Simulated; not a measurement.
La$_{2}$TiZnO$_{6}$

```cif
data_structure
_symmetry_space_group_name_H-M 'P 1'
_symmetry_Int_Tables_number 1
_cell_length_a 5.5679
_cell_length_b 5.6297
_cell_length_c 9.6505
_cell_angle_alpha 90.000
_cell_angle_beta 125.180
_cell_angle_gamma 90.000
_cell_volume 247.25
loop_
_atom_site_label
_atom_site_type_symbol
_atom_site_fract_x
_atom_site_fract_y
_atom_site_fract_z
_atom_site_occupancy
La1 La 0.74286 0.96120 0.75077 1
La2 La 0.25714 0.46120 0.74923 1
La3 La 0.25714 0.03880 0.24923 1
La4 La 0.74286 0.53880 0.25077 1
Ti1 Ti 0.50000 0.50000 0.50000 1
Ti2 Ti 0.50000 0.00000 0.00000 1
Zn1 Zn 0.00000 0.50000 0.00000 1
Zn2 Zn 0.00000 0.00000 0.50000 1
O1 O 0.65670 0.71922 0.95542 1
O2 O 0.73733 0.20222 0.95793 1
O3 O 0.17722 0.47950 0.25876 1
O4 O 0.82278 0.97950 0.24124 1
O5 O 0.26267 0.70222 0.54207 1
O6 O 0.34330 0.21922 0.54458 1
O7 O 0.65670 0.78078 0.45542 1
O8 O 0.73733 0.29778 0.45793 1
O9 O 0.34330 0.28078 0.04458 1
O10 O 0.82278 0.52050 0.74124 1
O11 O 0.26267 0.79778 0.04207 1
O12 O 0.17722 0.02050 0.75876 1
```

Space group P2₁/c; a structure from a database of computed crystals, not necessarily the ambient phase; started from the database structure prototype, which need not be the ambient phase; computed without spin polarisation.

All numbers below come from an electronic-structure code, DFT, r2SCAN, plane waves, PAW.

Predict the valence pseudo-density and electron localisation function between the atoms.

Answer. Ti–O (1.96 Å): the density is about 0.7 e/Å³ at the midpoint; the ELF peaks at about 0.80 in the valence shell of O, 0.6 Å from its nucleus, and is about 0.20 at the midpoint; no shared electron pair shows on this line.
Zn–O (2.09 Å): ρ at the midpoint is about 0.45 e/Å³; the ELF peaks at about 0.85 in the valence shell of O, 0.6 Å from its nucleus, and is about 0.20 at the midpoint (no localised pair shows between them).

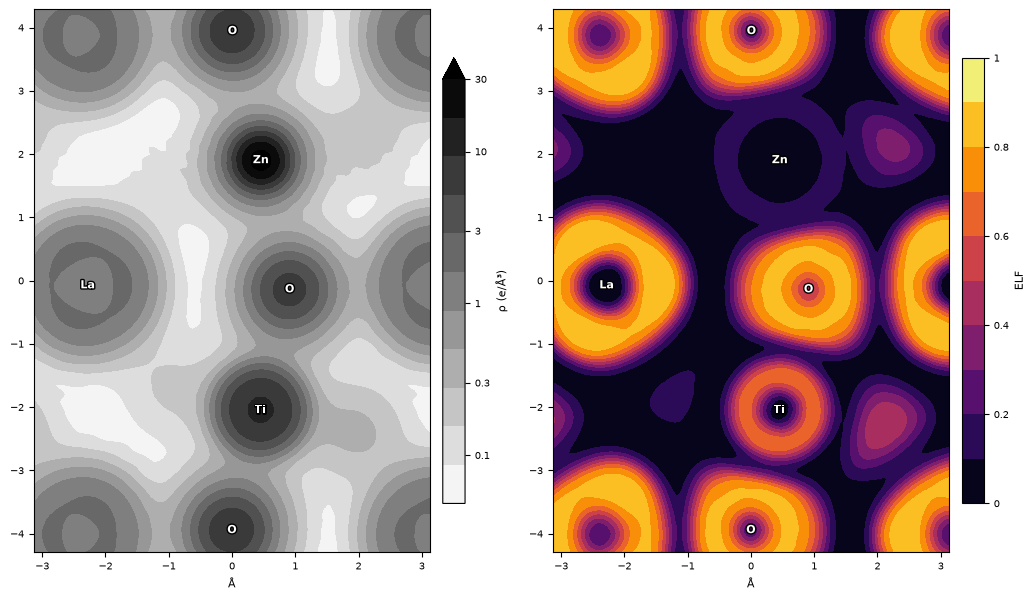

Computed valence pseudo-density and electron localisation function on the (010) plane of the conventional cell, in this order. Atoms just off the plane (La, 0.3 Å away) can leave unmarked features too.

In a PAW calculation such maps are meaningful between the atoms, not at the nuclei.

Cost: the r2SCAN single point behind this (20 atoms in its input) took 13 s (wall time) on one NVIDIA H100 GPU, with 2 threads of AMD EPYC 7R13 (Zen 3). The host was shared, and the program was a development build.
